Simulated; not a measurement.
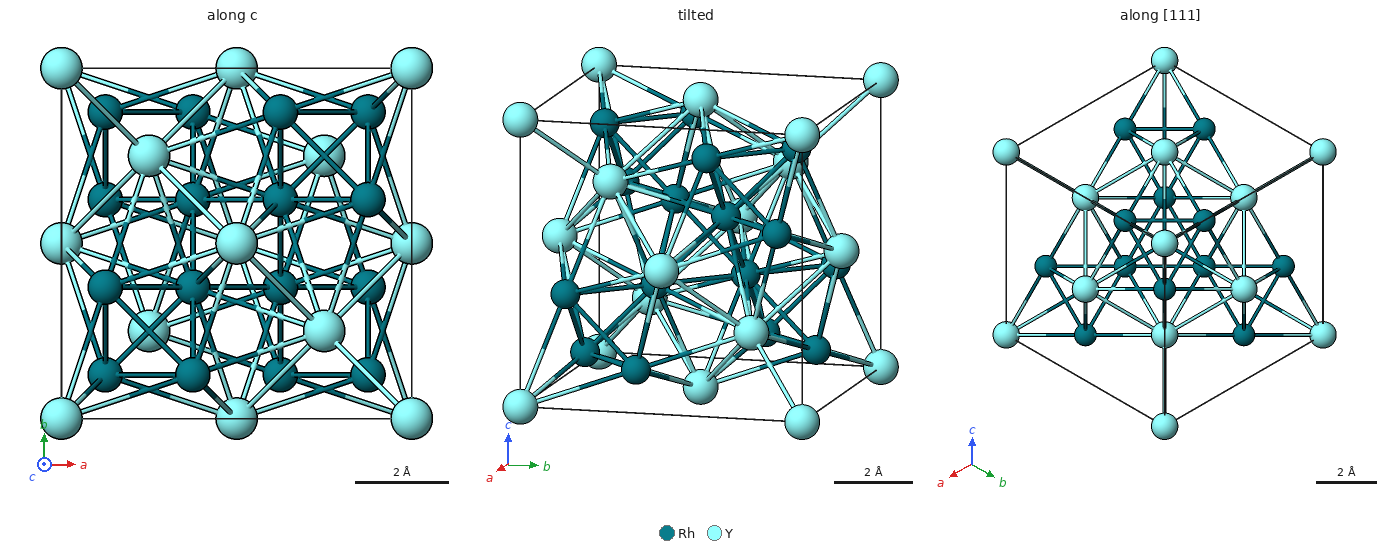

View along the c axis, slightly off an axis and along [111], drawn as a ball-and-stick model. One conventional unit cell is outlined, and atoms on its boundary appear in each equivalent place.

What is the chemical formula?

Answer. YRh₂. The cell holds 8 Y, 16 Rh, counting shared atoms by their share.

What are the crystal system and the lattice centring?

Answer. Face-centred cubic.

Space group?

Answer. Fd-3m (No. 227), with Rh on 16d and Y on 8a.

Identify the structure type.

Answer. Cubic Laves phase (C15, MgCu₂ type).

What are the neighbours of Rh?

Answer. Six Rh and six Y (about 2.7 Å to Rh, 3.1 Å to Y).

What extended units do the bonds make?

Answer. The bonds build a three-dimensional framework.

Where the cell comes from: a structure as deposited in the Crystallography Open Database, scaled to 103.4 % of the listed volume. No relaxation was applied. A calculation with the program used it as input.

Timing: the run behind this (6 atoms in its input) took 8.7 min on 2 threads (processor not recorded). The program was a development build.
